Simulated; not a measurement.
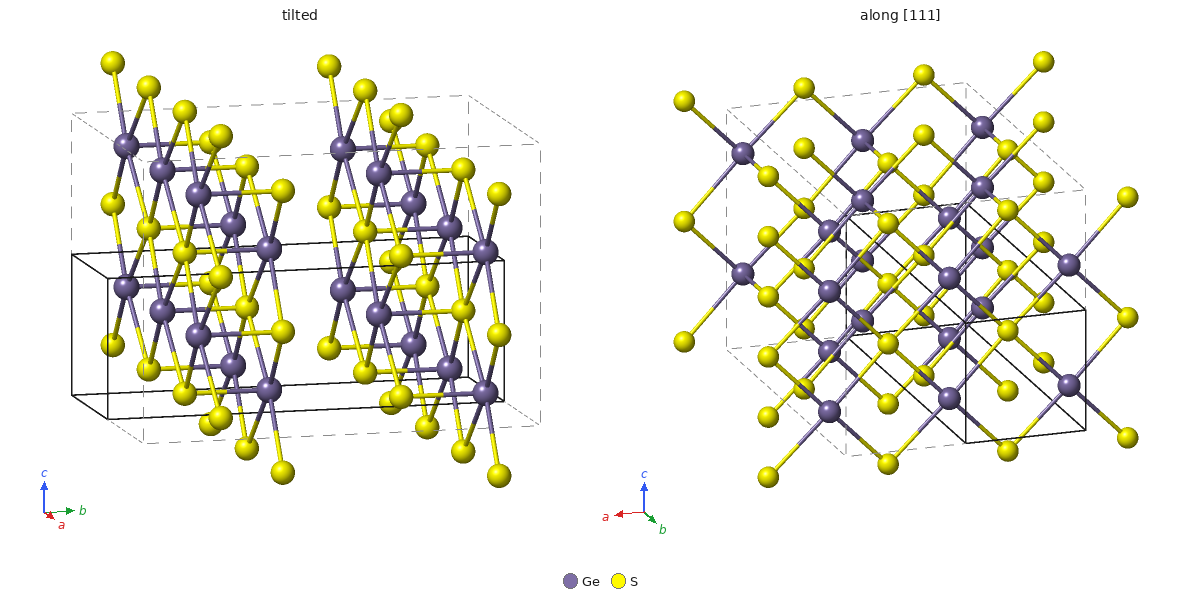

Shown here is a ball-and-stick view of the crystal, taken slightly off an axis and along [111]. The picture spans 2×1×2 cells, one conventional unit cell being drawn with solid lines. Some atoms of the next cells are drawn as well.

Describe this structure.

The structure is one of GeS. Its lattice is base-centred orthorhombic, its space group Cmcm (No. 63). Content of the cell: 4 Ge, 4 S (Z = 4). The Ge atoms are each bonded to five S in a distorted square pyramidal arrangement. Around each S lie five Ge in a distorted square pyramidal arrangement. The contacts within bonding distance build GeS layers parallel to (010).

It goes back to a structure listed in the Materials Project. Earlier steps of the study may have refined or changed the cell and positions. It was the input of a calculation with the program.

A run of the PBE+D3(BJ) single point behind this (4 atoms in its input) took 1.6 s of wall time on 4 threads of Arm Neoverse V1. The host was shared with other jobs. The program was a development build.
